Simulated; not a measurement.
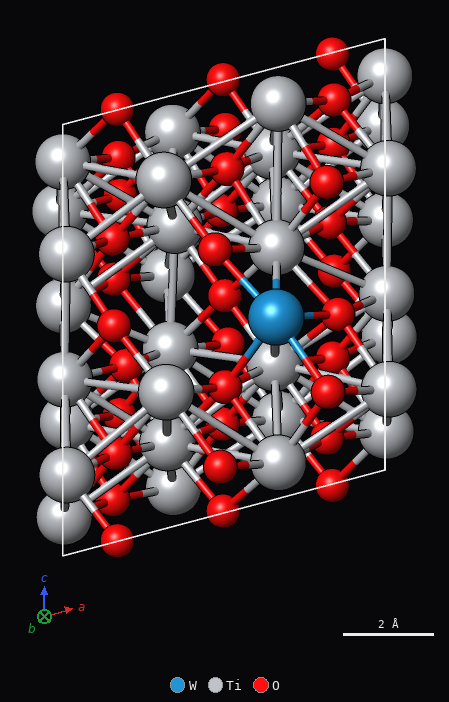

*The structure (ball-and-stick view of the cell of the calculation, along the b axis). An atom can appear more than once, as a periodic image.*

## Run report: Ti23WO30 (charge +1), single-point calculation (part 1 of 4)

System: Ti23WO30 (defect cell, 54 atoms in the cell, total charge +1).
Method: DFT PBE, scalar-relativistic, plane waves, PAW, spin-polarised.

The structure derives from a Materials Project entry.

**The program's output**
```
Engine: dft, x86_64-unknown-linux-gnu
Pseudopotentials: kind: paw
Pseudopotential: W, paw, valence charge 14, recommended cutoff 420 eV (normal), W.paw
Pseudopotential: Ti, paw, valence charge 12, recommended cutoff 420 eV (normal), Ti.paw
Pseudopotential: O, paw, valence charge 6, recommended cutoff 420 eV (normal), O.paw
Functional definition: PBE
  parameter kappa = 0.804
  parameter beta = 0.06672455060314922
  exchange = pbe_x(kappa = kappa, mu = beta*pi^2/3)
  correlation = pbe_c(beta = beta)
Crystal: 54 atoms, lattice volume = 544.426 Å³
Basis set: ecut = 420 eV, 10611 PW (Γ), exchange–correlation on 108×108×144 points (8 copies of the dense FFT grid, shifted against one another)
Bands: 290, of which v1, the nominal top of the filled ones, is band 235 counted from 1 (234 counted from 0)
Symmetry: 1 space group operations
Space group: P1 (ITA 1), of the structure as read, at distance tolerance 8.2e-5 Å
Magnetic group: BNS 1.1 (UNI 1), of the structure as read, at distance tolerance 8.2e-5 Å
k-points: 4
Non-local potential: W, projectors of the file, l = 0: 3, l = 1: 2, l = 2: 2, l = 3: 1
Non-local potential: Ti, projectors of the file, l = 0: 3, l = 1: 2, l = 2: 3, l = 3: 1
Non-local potential: O, projectors of the file, l = 0: 2, l = 1: 2, l = 2: 1
PAW form: soft (Blöchl's): semilocal exchange-correlation on the pseudo side does not see the compensation charge
PAW one-centre angular grid: W, 590 points (default); XC on 64 Gauss nodes
PAW one-centre angular grid: Ti, 590 points (default); XC on 64 Gauss nodes
PAW one-centre angular grid: O, 110 points (default); XC on 64 Gauss nodes
Initial density: superposition of atomic densities (chi_scale 0.1, normalization cell, long waves kept (reshape's long-wave potential 0.40 eV rms))
Starting moments: Σ|m| = 1.4 μB on 7 of 54 sites
Initial wavefunctions: pseudopotential atomic-orbital guess
Functional: x = pbe(κ = 0.804, μ = 0.2195149727645171), c = pbe(β = 0.06672455060314922)
SCF iter   1: F=—  HF=-85002.068207 eV  |F-HF|=—  |Δ(HF+E_count)|=         —  Δρ=6.81e-2 (↑6.81e-2 ↓6.35e-2)  dr2=2.61e2  dr2_m=1.43e-1  M=0.085 μB ∫|m|=0.320 μB  β_m=0.30  ethr=3.10e-3  ⟨swp⟩=5.0  Hψ=8759  notcnv=0
Mixer restart at iter 1: flushing history
preconditioner: auto → Kerker (q_TF=auto, 2.661 Å⁻¹)  [metal: Δε(μ)=0.040 eV  Ē_g=8.926 eV  σ=0.050 eV  W_gap=0.43  n_scr=180 (ndim 8)  ℏωp=26.5 eV  f_vac=0.000  D(μ)=25.94/eV (n_scr^D=232)]
spin=Collinear: Kerker preconditioning applied to the charge; magnetization (m = ρ↑ − ρ↓) channel mixes plain (no charge-response kernel on spin).
SCF iter   2: F=—  HF=-84983.940659 eV  |F-HF|=—  |Δ(HF+E_count)|=    1.81e1  Δρ=3.53e-2 (↑3.53e-2 ↓3.27e-2)  dr2=7.15e1  dr2_m=8.81e-2  M=0.033 μB ∫|m|=0.214 μB  β_m=0.36  ethr=3.10e-3  ⟨swp⟩=3.0  Hψ=4566  notcnv=0  defer=349
SCF iter   3: F=—  HF=-84980.054209 eV  |F-HF|=—  |Δ(HF+E_count)|=    3.89e0  Δρ=2.41e-2 (↑2.40e-2 ↓2.41e-2)  dr2=4.48e1  dr2_m=3.55e-2  M=0.017 μB ∫|m|=0.140 μB  β_m=0.35  ethr=3.10e-3  ⟨swp⟩=4.8  Hψ=4761  notcnv=0  defer=354
SCF iter   4: F=—  HF=-84979.554017 eV  |F-HF|=—  |Δ(HF+E_count)|=   5.00e-1  Δρ=1.30e-2 (↑1.21e-2 ↓1.30e-2)  dr2=8.02e0  dr2_m=9.43e-3  M=0.015 μB ∫|m|=0.091 μB  β_m=0.47  ethr=3.10e-3  ⟨swp⟩=4.2  Hψ=3616  notcnv=0  defer=358
SCF iter   5: F=—  HF=-84982.889662 eV  |F-HF|=—  |Δ(HF+E_count)|=    3.34e0  Δρ=1.14e-2 (↑1.14e-2 ↓1.14e-2)  dr2=5.15e0  dr2_m=7.92e-4  M=0.004 μB ∫|m|=0.056 μB  β_m=0.47  ethr=1.71e-3  ⟨swp⟩=4.4  Hψ=3541  notcnv=0  defer=356
SCF iter   6: F=—  HF=-84983.076209 eV  |F-HF|=—  |Δ(HF+E_count)|=   1.87e-1  Δρ=6.75e-3 (↑6.73e-3 ↓6.75e-3)  dr2=1.97e0  dr2_m=1.42e-4  M=0.004 μB ∫|m|=0.037 μB  β_m=0.51  ethr=1.10e-3  ⟨swp⟩=4.5  Hψ=2793  notcnv=0  defer=348
SCF iter   7: F=—  HF=-84983.030437 eV  |F-HF|=—  |Δ(HF+E_count)|=   4.58e-2  Δρ=4.29e-3 (↑4.29e-3 ↓4.29e-3)  dr2=8.45e-1  dr2_m=2.34e-5  M=0.004 μB ∫|m|=0.020 μB  β_m=0.50  ethr=4.19e-4  ⟨swp⟩=4.1  Hψ=4381  notcnv=0  defer=356
SCF iter   8: F=—  HF=-84982.857699 eV  |F-HF|=—  |Δ(HF+E_count)|=   1.73e-1  Δρ=3.00e-3 (↑2.96e-3 ↓3.00e-3)  dr2=4.12e-1  dr2_m=4.68e-5  M=0.004 μB ∫|m|=0.014 μB  β_m=0.51  ethr=1.80e-4  ⟨swp⟩=4.4  Hψ=2814  notcnv=0  defer=356
SCF iter   9: F=—  HF=-84982.939072 eV  |F-HF|=—  |Δ(HF+E_count)|=   8.14e-2  Δρ=1.66e-3 (↑1.58e-3 ↓1.66e-3)  dr2=1.07e-1  dr2_m=5.72e-5  M=0.003 μB ∫|m|=0.013 μB  β_m=0.56  ethr=8.78e-5  ⟨swp⟩=2.0  Hψ=3324  notcnv=0  defer=354
SCF iter  10: F=—  HF=-84982.989929 eV  |F-HF|=—  |Δ(HF+E_count)|=   5.09e-2  Δρ=1.24e-3 (↑1.19e-3 ↓1.24e-3)  dr2=6.19e-2  dr2_m=3.60e-5  M=0.003 μB ∫|m|=0.011 μB  β_m=0.57  ethr=2.27e-5  ⟨swp⟩=2.4  Hψ=4304  notcnv=0  defer=354
SCF iter  11: F=—  HF=-84983.003017 eV  |F-HF|=—  |Δ(HF+E_count)|=   1.31e-2  Δρ=6.87e-4 (↑6.87e-4 ↓6.86e-4)  dr2=1.95e-2  dr2_m=1.22e-5  M=0.003 μB ∫|m|=0.008 μB  β_m=0.64  ethr=1.32e-5  ⟨swp⟩=2.0  Hψ=2668  notcnv=0  defer=354
SCF iter  12: F=—  HF=-84983.007280 eV  |F-HF|=—  |Δ(HF+E_count)|=   4.26e-3  Δρ=5.98e-4 (↑5.98e-4 ↓5.98e-4)  dr2=1.56e-2  dr2_m=3.60e-6  M=0.003 μB ∫|m|=0.007 μB  β_m=0.60  ethr=4.15e-6  ⟨swp⟩=2.0  Hψ=2602  notcnv=0  defer=354
SCF iter  13: F=—  HF=-84983.008236 eV  |F-HF|=—  |Δ(HF+E_count)|=   9.56e-4  Δρ=2.69e-4 (↑2.65e-4 ↓2.69e-4)  dr2=3.08e-3  dr2_m=5.76e-7  M=0.003 μB ∫|m|=0.005 μB  β_m=0.60  ethr=3.33e-6  ⟨swp⟩=2.0  Hψ=2702  notcnv=0  defer=354
SCF iter  14: F=—  HF=-84983.008731 eV  |F-HF|=—  |Δ(HF+E_count)|=   4.95e-4  Δρ=2.14e-4 (↑2.14e-4 ↓2.14e-4)  dr2=1.81e-3  dr2_m=4.25e-8  M=0.002 μB ∫|m|=0.004 μB  β_m=0.53  ethr=6.57e-7  ⟨swp⟩=2.0  Hψ=3155  notcnv=0  defer=354
SCF iter  15: F=—  HF=-84983.008735 eV  |F-HF|=—  |Δ(HF+E_count)|=   4.71e-6  Δρ=7.73e-5 (↑7.67e-5 ↓7.73e-5)  dr2=3.01e-4  dr2_m=3.34e-8  M=0.002 μB ∫|m|=0.004 μB  β_m=0.61  ethr=3.87e-7  ⟨swp⟩=2.0  Hψ=2910  notcnv=0  defer=354
SCF iter  16: F=—  HF=-84983.008802 eV  |F-HF|=—  |Δ(HF+E_count)|=   6.62e-5  Δρ=7.00e-5 (↑7.00e-5 ↓6.94e-5)  dr2=2.04e-4  dr2_m=2.15e-8  M=0.002 μB ∫|m|=0.003 μB  β_m=0.58  ethr=6.41e-8  ⟨swp⟩=2.0  Hψ=3175  notcnv=0  defer=354
SCF iter  17: F=—  HF=-84983.008805 eV  |F-HF|=—  |Δ(HF+E_count)|=   3.56e-6  Δρ=5.21e-5 (↑5.17e-5 ↓5.21e-5)  dr2=1.30e-4  dr2_m=1.31e-8  M=0.002 μB ∫|m|=0.003 μB  β_m=0.52  ethr=4.35e-8  ⟨swp⟩=2.0  Hψ=2744  notcnv=0  defer=354
SCF iter  18: F=—  HF=-84983.008801 eV  |F-HF|=—  |Δ(HF+E_count)|=   4.56e-6  Δρ=2.44e-5 (↑2.44e-5 ↓2.40e-5)  dr2=3.26e-5  dr2_m=5.23e-9  M=0.002 μB ∫|m|=0.003 μB  β_m=0.52  ethr=2.78e-8  ⟨swp⟩=2.0  Hψ=2345  notcnv=0  defer=354
SCF iter  19: F=—  HF=-84983.008796 eV  |F-HF|=—  |Δ(HF+E_count)|=   4.08e-6  Δρ=1.23e-5 (↑1.23e-5 ↓1.23e-5)  dr2=1.03e-5  dr2_m=2.96e-9  M=0.002 μB ∫|m|=0.003 μB  β_m=0.69  ethr=6.96e-9  ⟨swp⟩=2.0  Hψ=2556  notcnv=0  defer=354
SCF iter  20: F=—  HF=-84983.008799 eV  |F-HF|=—  |Δ(HF+E_count)|=   2.36e-6  Δρ=1.39e-5 (↑1.39e-5 ↓1.37e-5)  dr2=8.83e-6  dr2_m=1.89e-9  M=0.002 μB ∫|m|=0.003 μB  β_m=0.63  ethr=2.20e-9  ⟨swp⟩=2.0  Hψ=3156  notcnv=0  defer=354
SCF iter  21: F=—  HF=-84983.008799 eV  |F-HF|=—  |Δ(HF+E_count)|=   3.21e-7  Δρ=7.74e-6 (↑7.72e-6 ↓7.74e-6)  dr2=3.73e-6  dr2_m=1.61e-9  M=0.002 μB ∫|m|=0.003 μB  β_m=0.58  ethr=1.88e-9  ⟨swp⟩=2.0  Hψ=2602  notcnv=0  defer=354
SCF iter  22: F=—  HF=-84983.008799 eV  |F-HF|=—  |Δ(HF+E_count)|=   4.17e-8  Δρ=4.19e-6 (↑4.19e-6 ↓4.05e-6)  dr2=1.20e-6  dr2_m=1.46e-9  M=0.002 μB ∫|m|=0.002 μB  β_m=0.61  ethr=7.95e-10  ⟨swp⟩=2.0  Hψ=2634  notcnv=0  defer=354
SCF iter  23: F=—  HF=-84983.008799 eV  |F-HF|=—  |Δ(HF+E_count)|=   3.81e-8  Δρ=5.30e-6 (↑4.92e-6 ↓5.30e-6)  dr2=1.16e-6  dr2_m=1.22e-9  M=0.001 μB ∫|m|=0.002 μB  β_m=0.49  ethr=2.56e-10  ⟨swp⟩=2.0  Hψ=3141  notcnv=0  defer=354
SCF iter  24: F=—  HF=-84983.008799 eV  |F-HF|=—  |Δ(HF+E_count)|=   7.15e-8  Δρ=2.44e-6 (↑2.44e-6 ↓2.08e-6)  dr2=3.14e-7  dr2_m=1.16e-9  M=0.001 μB ∫|m|=0.002 μB  β_m=0.50  ethr=2.46e-10  ⟨swp⟩=2.0  Hψ=2460  notcnv=0  defer=354
SCF iter  25: F=—  HF=-84983.008799 eV  |F-HF|=—  |Δ(HF+E_count)|=   3.03e-8  Δρ=1.46e-6 (↑1.22e-6 ↓1.46e-6)  dr2=1.06e-7  dr2_m=9.86e-10  M=0.001 μB ∫|m|=0.002 μB  β_m=0.53  ethr=6.68e-11  ⟨swp⟩=2.0  Hψ=2593  notcnv=0  defer=354
SCF iter  26: F=—  HF=-84983.008799 eV  |F-HF|=—  |Δ(HF+E_count)|=   9.60e-9  Δρ=1.29e-6 (↑1.29e-6 ↓8.94e-7)  dr2=5.82e-8  dr2_m=8.60e-10  M=0.001 μB ∫|m|=0.002 μB  β_m=0.51  ethr=2.13e-11  ⟨swp⟩=16.1  Hψ=13064  notcnv=0
SCF iter  27: F=—  HF=-84983.008799 eV  |F-HF|=—  |Δ(HF+E_count)|=   1.91e-9  Δρ=1.08e-6 (↑9.27e-7 ↓1.08e-6)  dr2=3.30e-8  dr2_m=7.82e-10  M=0.001 μB ∫|m|=0.002 μB  β_m=0.44  ethr=1.24e-11  ⟨swp⟩=3.0  Hψ=4405  notcnv=0
SCF iter  28: F=—  HF=-84983.008799 eV  |F-HF|=—  |Δ(HF+E_count)|=  7.42e-10  Δρ=7.05e-7 (↑7.05e-7 ↓6.32e-7)  dr2=1.13e-8  dr2_m=7.23e-10  M=0.001 μB ∫|m|=0.002 μB  β_m=0.56  ethr=7.03e-12  ⟨swp⟩=2.0  Hψ=4230  notcnv=0
SCF iter  29: F=—  HF=-84983.008799 eV  |F-HF|=—  |Δ(HF+E_count)|=   1.14e-9  Δρ=6.12e-7 (↑6.12e-7 ↓5.42e-7)  dr2=9.26e-9  dr2_m=6.42e-10  M=0.001 μB ∫|m|=0.002 μB  β_m=0.57  ethr=2.40e-12  ⟨swp⟩=2.0  Hψ=4230  notcnv=0
SCF iter  30: F=—  HF=-84983.008799 eV  |F-HF|=—  |Δ(HF+E_count)|=  3.64e-10  Δρ=4.76e-7 (↑4.76e-7 ↓4.49e-7)  dr2=4.64e-9  dr2_m=5.73e-10  M=0.001 μB ∫|m|=0.002 μB  β_m=0.62  ethr=1.97e-12  ⟨swp⟩=2.0  Hψ=4230  notcnv=0
SCF iter  31: F=—  HF=-84983.008799 eV  |F-HF|=—  |Δ(HF+E_count)|=  4.22e-10  Δρ=4.34e-7 (↑3.80e-7 ↓4.34e-7)  dr2=2.38e-9  dr2_m=5.21e-10  M=0.001 μB ∫|m|=0.002 μB  β_m=0.67  ethr=1.00e-12  ⟨swp⟩=2.0  Hψ=4230  notcnv=0
SCF iter  32: F=-84983.008799 eV  HF=-84983.008799 eV  |F-HF|=3.77e-9  |Δ(HF+E_count)|=   1.31e-9  Δρ=4.41e-7 (↑4.41e-7 ↓3.92e-7)  dr2=4.31e-9  dr2_m=4.24e-10  M=0.001 μB ∫|m|=0.001 μB  ethr=1.00e-12  ⟨swp⟩=2.0  Hψ=4230  notcnv=0
SCF 1 converged in 32 iterations: F = -84983.008799 eV  dr2 = 4.31e-9
  greatest PAW one-centre occupation: 0.999 electrons in one spin orbital (limit 2), on the W atom at site 0 (counted from 0), in its partial waves of l = 0
Starting moments: Σ|m| = 51.2 μB on 30 of 54 sites
```

The run behind this (54 atoms in its input) took 3.1 min on 8 threads of Intel Xeon Platinum 8259CL (Skylake/Cascade Lake), with a peak memory of 5.1 GiB. Command: `dft run input.yaml --threads 8 --pin off --max-ram 16384MiB --backend cpu --events-out ev --progress --plain --runs-dir out`. The host was shared, so the time is rough. The program was a development build.
